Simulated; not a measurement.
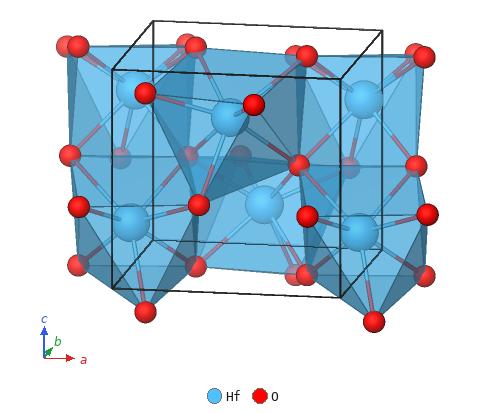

Polyhedral representation of a periodic structure, projected slightly off an axis. The edges of the conventional unit cell are marked. Some neighbours outside the box are added.

HfO$_{2}$, space group Pca2_1 (No. 29), a = 5.247 Å, b = 5.030 Å, c = 5.059 Å, α = 90.00°, β = 90.00°, γ = 90.00°. The model was built from a structure listed in the Materials Project. Earlier steps of the study, as a rule a relaxation of our own, may have changed the cell and positions, so they can lie some per cent off the listed ones. It went into a calculation with the program.

This one geometry was computed with an electronic-structure code (DFT, plane waves, PAW) at five levels of theory: HSE06, PBE, r2SCAN, PBE0 and PBE with spin-orbit coupling. It was relaxed beforehand with r2SCAN.

> Which level gives the highest pressure at this volume, and what does that say about its equilibrium volume?

Highest: PBE (5.8 GPa) and PBE with spin-orbit coupling (5.5 GPa), which points to the largest equilibrium volume. Lowest, with the smallest volume: HSE06 (-0.1 GPa), r2SCAN (0.0 GPa) and PBE0 (0.0 GPa). Levels within 0.5 GPa of each other can't be told apart.

> How does the band gap change with the level of theory?

PBE with spin-orbit coupling: a gap of 4.38 eV, indirect; PBE: a gap of 4.44 eV, indirect; r2SCAN: a gap of 4.94 eV, indirect; HSE06: a gap of 6.08 eV, indirect; PBE0: a gap of 6.85 eV, indirect.

> Collect the results in a table.

| level | cutoff (eV) | k-mesh of the run's cell | gap (eV) | pressure (GPa) |
| --- | --- | --- | --- | --- |
| HSE06 | 420 | 4×4×4 | 6.08 | -0.1 |
| PBE | 420 | 6×6×6 | 4.44 | 5.8 |
| r2SCAN | 500 | 6×6×6 | 4.94 | 0.0 |
| PBE0 | 420 | 4×4×4 | 6.85 | 0.0 |
| PBE with spin-orbit coupling | 420 | 6×6×6 | 4.38 | 5.5 |

Gaps are taken on the k-mesh, the band path or extra points of each run.

Cost: 5 timed runs behind this (inputs of 12 atoms) needed 28 s to 2.3 min of wall time each (median 52 s), on one NVIDIA H100 GPU, with 2 threads of AMD EPYC 7R13 (Zen 3). Among them: PBE band structure, 28 s; r2SCAN single point, 42 s; PBE0 single point, 2 min; HSE06 single point, 2.3 min. This isn't a like-for-like benchmark. The hosts were shared, and the program was a development build.
